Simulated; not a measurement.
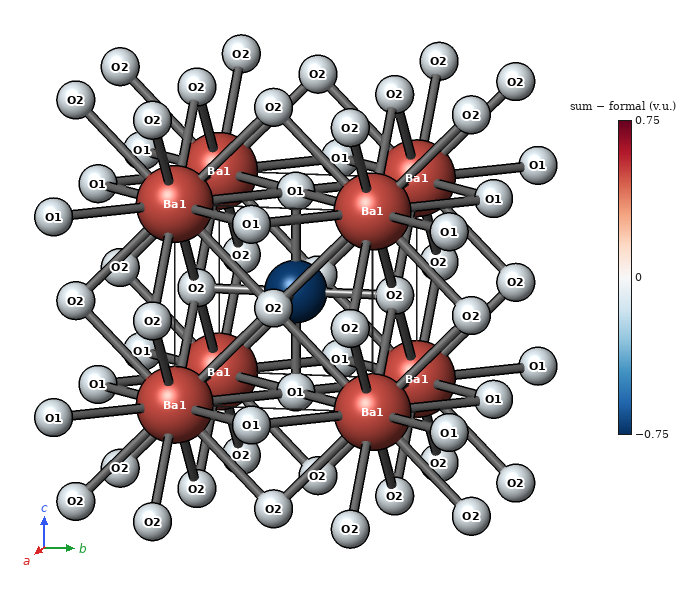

Atoms of BaTiO3 coloured by their computed bond-valence sum less the size of their formal valence (view slightly off an axis).

Bond valence s = exp((R0 − d)/b), R0 fitted to published crystal structures with b = 0.37 Å, summed over all anions within 5 Å; R0 in Å: Ba2+–O 2.279; Ti4+–O 1.801.

The cell is taken from coordinates from a relaxation (final pressure about -6.2 GPa) with DFT, PAW plane waves, r2scan+U.

```
CELL_PARAMETERS angstrom
4.04448 0.00000 0.00000
0.00000 4.04448 0.00000
0.00000 0.00000 4.06288
ATOMIC_POSITIONS crystal
Ba 0.00000 0.00000 0.00000
Ti 0.50000 0.50000 0.50000
O 0.50000 0.50000 0.00000
O 0.50000 0.00000 0.50000
O 0.00000 0.50000 0.50000
```

Site labels: Ba1 at 0.000, 0.000, 0.000; Ti1 at 0.500, 0.500, 0.500; O1 at 0.500, 0.500, 0.000; O2 at 0.500, 0.000, 0.500.

Q: Which site departs most from its formal valence?

A: Ti1, whose sum is 3.29 against 4: by this sum it is underbonded.

Q: Give the sums of all sites.

A:
```
site              x, y, z  formal valence  bond-valence sum  difference
 Ba1  0.000, 0.000, 0.000              +2              2.48        0.48
 Ti1  0.500, 0.500, 0.500              +4              3.29       -0.71
  O1  0.500, 0.500, 0.000              −2              1.92       -0.08
  O2  0.500, 0.000, 0.500              −2              1.93       -0.07
```

Q: Is the structure strained by this measure?

A: The global instability index (root mean square of the differences over all atoms) is 0.39 v.u.: above 0.2, which by the usual rule of thumb marks a strained structure, or a parameter that doesn't suit the bond.

Cost: the run behind this (10 atoms in its input) took 22 s of wall time on 2 threads of Arm Neoverse V2, with a peak memory of 1 GiB. Command: `dft run input.yaml --threads 2 --pin off --max-ram 4096MiB --backend cpu --events-out ev --progress --plain --runs-dir out`. The host was shared, so the time is rough. The program was a development build.
